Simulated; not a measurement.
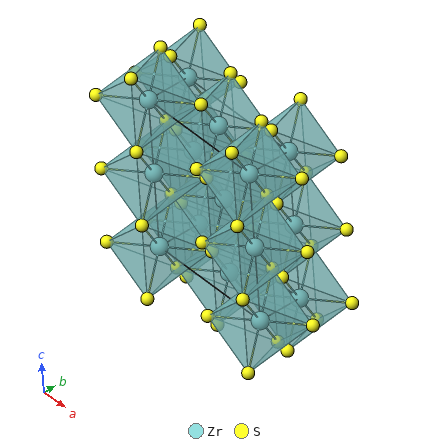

System: ZrS₂, space group P-3m1 (No. 164). The picture shows the cell.

The given structure:
```xyz
12
Lattice="1.8150 3.1437 -5.8500 1.8150 3.1437 5.8500 3.6300 -6.2873 0.0000" Properties=species:S:1:pos:R:3 pbc="T T T"
Zr    1.8150   -3.1437    0.0000
Zr    0.0000    0.0000    0.0000
Zr    3.6300    0.0000    0.0000
Zr    1.8150    3.1437    0.0000
S     1.8150   -1.0479    1.4578
S     3.6300   -4.1916    1.4578
S     3.6300    2.0958    1.4578
S     5.4450   -1.0479    1.4578
S     5.4450    1.0479   -1.4578
S     3.6300    4.1916   -1.4578
S     3.6300   -2.0958   -1.4578
S     1.8150    1.0479   -1.4578
```

How it was computed, with an electronic-structure code: one atom of a crystal moved along a line, all else fixed, by plane-wave density functional theory with PAW datasets, free energies less that of the undisturbed cell; scalar-relativistic. Level: PBE, no spin polarisation.

- wave cutoff: 420 eV
- k mesh: 6×6×6
- occupations: Gaussian
- smearing width: 0.05 eV
- k shift: (0, 0, 0) (mesh steps)
- start: as given
- moved atom: 1
- direction: (0, 1, 0) (Cartesian unit vector)

The points at displacement −0.24, −0.12, 0.06, 0.18 and 0.3 follow from computed ones by symmetry.

Predict the energy change and force along the direction (sum over moved atoms) against displacement. The displacement runs from −0.3 Å to 0.3 Å.

The energy rises on both sides of the starting structure, which is therefore the lowest of these points. The energy change is 0.5203 eV/cell at displacement −0.30 Å and 0.5203 eV/cell at 0.30 Å; the lowest computed point is at displacement 0.00 Å (0.0000 eV/cell). The force along the direction (sum over moved atoms) falls from 3.73 eV/Å at displacement −0.30 Å to −3.73 eV/Å at 0.30 Å, and changes sign near 0.00 Å. The harmonic force constant k (E = k x²/2 near the start) is 10.6 eV/Å².

```tsv
displacement (Å)	energy change (eV/cell)	force along the direction (sum over moved atoms) (eV/Å)
-0.30	0.5203	3.73
-0.24	0.3238	2.84
-0.18	0.1779	2.04
-0.12	0.0777	1.31
-0.06	0.0192	0.64
0.00	0.0000	0.00
0.06	0.0192	-0.64
0.09	0.0434	-0.97
0.12	0.0777	-1.31
0.15	0.1224	-1.67
0.18	0.1779	-2.04
0.21	0.2448	-2.43
0.24	0.3238	-2.84
0.27	0.4154	-3.27
0.30	0.5203	-3.73
```

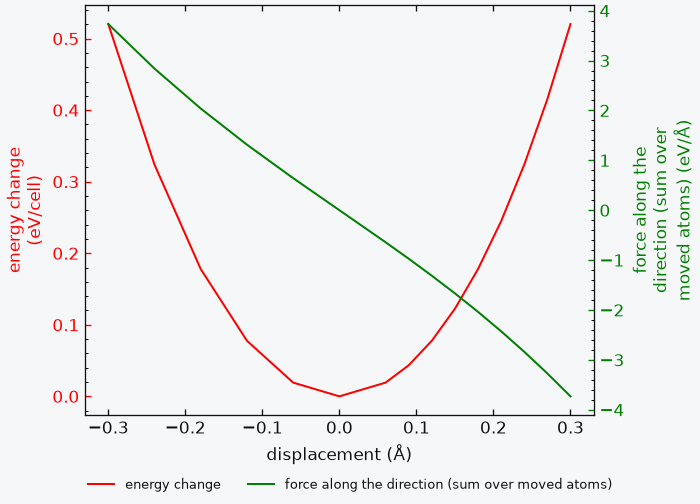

Caveats: reference crystal is not relaxed.

Time and hardware: 10 of the runs behind this (PBE single point; inputs of 12 atoms) took 69 s to 1.9 min of wall time each (median 77 s), on 1 to 2 threads of Arm Neoverse V2 or Intel Xeon Platinum 8259CL (Skylake/Cascade Lake). Launch command of the longest: `dft run input.yaml --threads 2 --pin off --max-ram 5120MiB --backend cpu --events-out ev --progress --plain --runs-dir out`. The hosts were shared, and the program was a development build.
